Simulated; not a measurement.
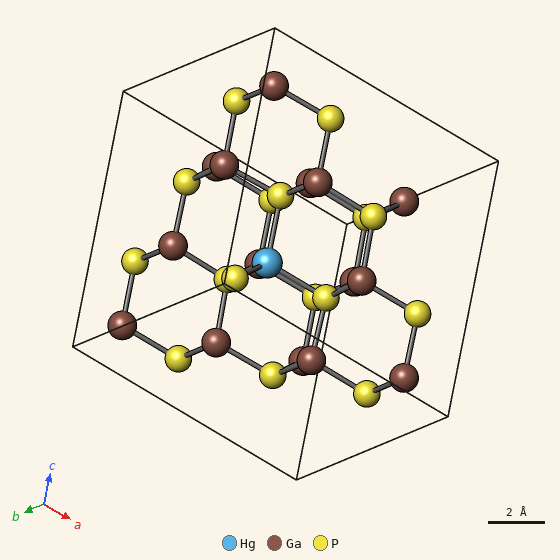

A ball-and-stick rendering, viewed from a general direction. Lines trace the edges of the supercell. The host is GaP, in a cell of 32 sites, and the cell carries a charge of -1.

> How does this supercell depart from the perfect host?

Mercury on a gallium site (a substitutional impurity). It is bonded to four P in a tetrahedral arrangement at about 2.5 Å.

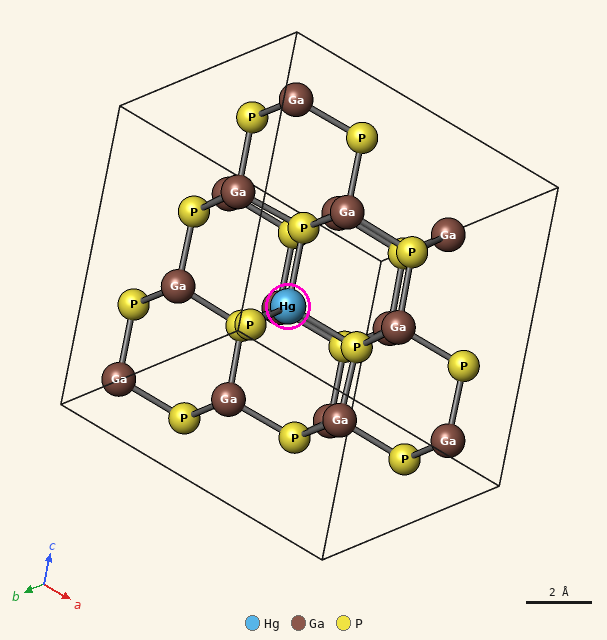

The same cell with a ring at the defect's site.

The atoms were relaxed in the host's cell with the program, DFT PBEsol, scalar-relativistic, plane waves, PAW.

The PBEsol relaxation behind this (32 atoms in its input) took 25 s on 8 threads of Arm Neoverse V1, with a peak memory of 1.3 GiB. The machine was shared, so the time is rough. The program was a development build.
